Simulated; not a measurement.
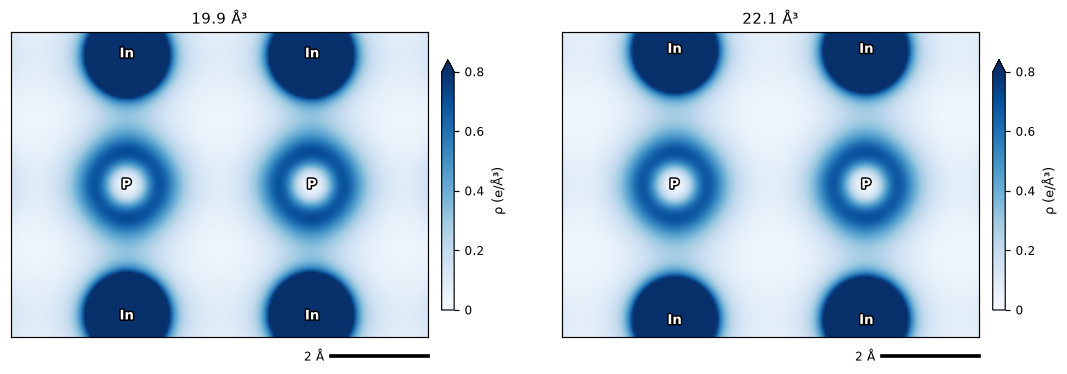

InP. The valence pseudo-density of cells scaled evenly to different volumes (given per atom above each panel), on the (011̄) plane of each (indices in the axes of the cell below), at one length scale and on one colour scale.

A structure from a database of computed crystals, not necessarily the ambient phase.

The calculation used Kohn-Sham DFT of a periodic cell, r2SCAN, built-in PAW.

The largest cell:

```
In P
1.0
     0.00000    2.80527    2.80527
     2.80527    0.00000    2.80527
     2.80527    2.80527    0.00000
In P
1 1
Cartesian
  0.0000 0.0000 0.0000
  2.8053 2.8053 2.8053
```

| volume (Å³/atom) | In–P contact in the plane (Å) | ρ at its midpoint (e/Å³) | pressure (GPa) | 
| --- | --- | --- | --- |
| 19.95 | 2.712 | 0.326 | 3.4 | 
| 20.80 | 2.750 | ? | ? | 
| 22.08 | 2.805 | 0.282 | −4.7 | 

Estimate the missing row, and compare with the calculation.

Over the known rows ln ρ falls by 1.56 per Å of In–P distance (the line through the two), which gives 0.307 e/Å³ at 2.750 Å; the calculation gives 0.307 e/Å³. For the pressure, a straight line in volume between the neighbouring rows gives 0.2 GPa; the calculation gives −0.4, lower because pressure rises ever faster on compression.

Cost: 3 timed runs behind this (r2SCAN single point; inputs of 2 atoms) took 3.4 to 3.5 s of wall time each, on 2 threads of Arm Neoverse N1. Launch command: `dft run input.yaml --threads 2 --pin off --max-ram 5632MiB --backend cpu --events-out ev --progress --plain --runs-dir out`. The hosts were shared, so the times are rough. The program was a development build.
